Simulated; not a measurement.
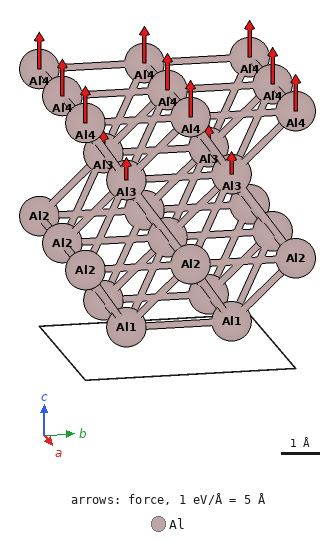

Starting geometry of a slab of composition Al (cut from the Fm-3m phase) with the computed forces as red arrows. The picture is a ball-and-stick view of the 2 × 2 repeat of the cell, outlined in the plane, without the vacuum, seen slightly off an axis.

Case: clean slab, lower half held. The slab is the (1 0 0) face of Al. 2 atoms are held fixed.

All numbers below come from DFT PBEsol, scalar-relativistic, plane waves, PAW. Set-up: plane-wave cutoff 420 eV; k-point mesh 10 × 10 × 1; occupations gaussian; smearing width 0.1 eV; no spin polarisation; dipole correction; atoms relaxed in a fixed cell; force threshold 0.03 eV/Å; at most 70 steps.

Is this structure relaxed? If not, where do the atoms go?

It isn't relaxed: the largest force vector, on Al4, is 0.20 eV/Å. The atoms end up moving mostly along the starting forces (cosine between the two patterns 1.00). Over 2 geometry steps the energy falls by 17.4 meV per cell of the calculation. The largest force component left free by the constraints goes from 0.2 to 0.0094 eV/Å. The largest move is that of Al4, 0.13 Å along the normal (+c). The lattice vectors keep their values. Among the contacts that change: Al2–Al3 2.839 → 2.895 Å, Al3–Al4 2.839 → 2.875 Å.

Run time: a run of the PBEsol relaxation behind this (4 atoms in its input) took 26 s of wall time on one thread of AMD EPYC 7R43 (Zen 3), with a peak memory of 0.41 GiB. Launch command: `dft run input.yaml --threads 1 --pin off --max-ram 2560MiB --backend cpu --events-out ev --progress --plain --runs-dir out`. The host was shared, so the time is rough. The program was a development build.
